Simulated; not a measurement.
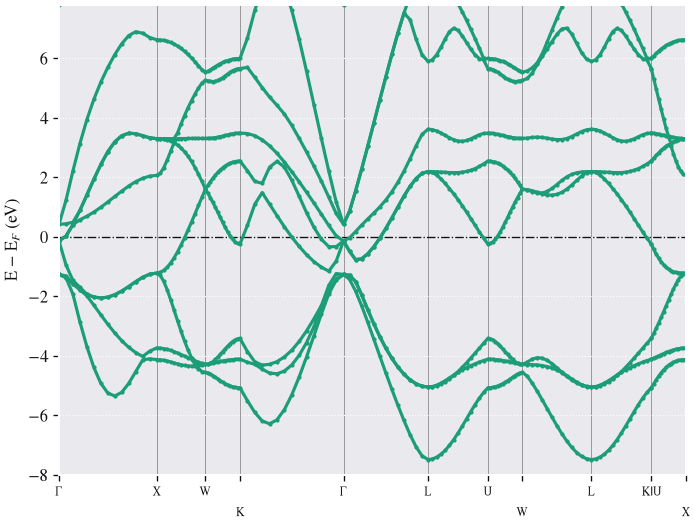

Band structure. Energies are counted from the Fermi level.

Q: Which system does the plot belong to?
A. cubic perovskite-type CsSnBr₃, space group Pm-3m (No. 221), 5 atoms in the cell (cubic a = 5.839 Å); RPBE
B. ScGa₃, space group Pm-3m (No. 221), 4 atoms in the cell (cubic a = 4.095 Å); PBEsol
C. rocksalt NbC, space group Fm-3m (No. 225), 2 atoms in the primitive cell (cubic a = 4.469 Å); LDA

A: C. A metal: 3 bands cross the Fermi level along this path. Bands cross the Fermi level on Γ–X, X–W, W–K, K–Γ, Γ–L, L–U, U–W and L–K, and not on W–L and U–X. At X the nearest levels lie 1.22 eV below and 2.06 eV above the Fermi level. A face-centred cubic lattice: the path Γ–X–W–K–Γ–L–U–W–L–K|U–X runs through the special points of its Brillouin zone.

Level of theory: LDA, built-in PAW, no spin polarisation, no spin-orbit coupling, 10×10×10 k mesh, 420 eV cutoff, Fermi-Dirac smearing of 0.05 eV.

The PAW data sets were made with another functional. The k mesh is thin for a metal, so its Fermi level is uncertain. The cell is at −9 GPa in this functional.

Time and hardware: 3 timed runs behind this (inputs of 2 to 5 atoms) took 1.9 to 2.6 s of wall time each, on 1 to 2 threads of various AMD EPYC and Intel Xeon processors. The hosts were shared, so the times are rough. The program was a development build.
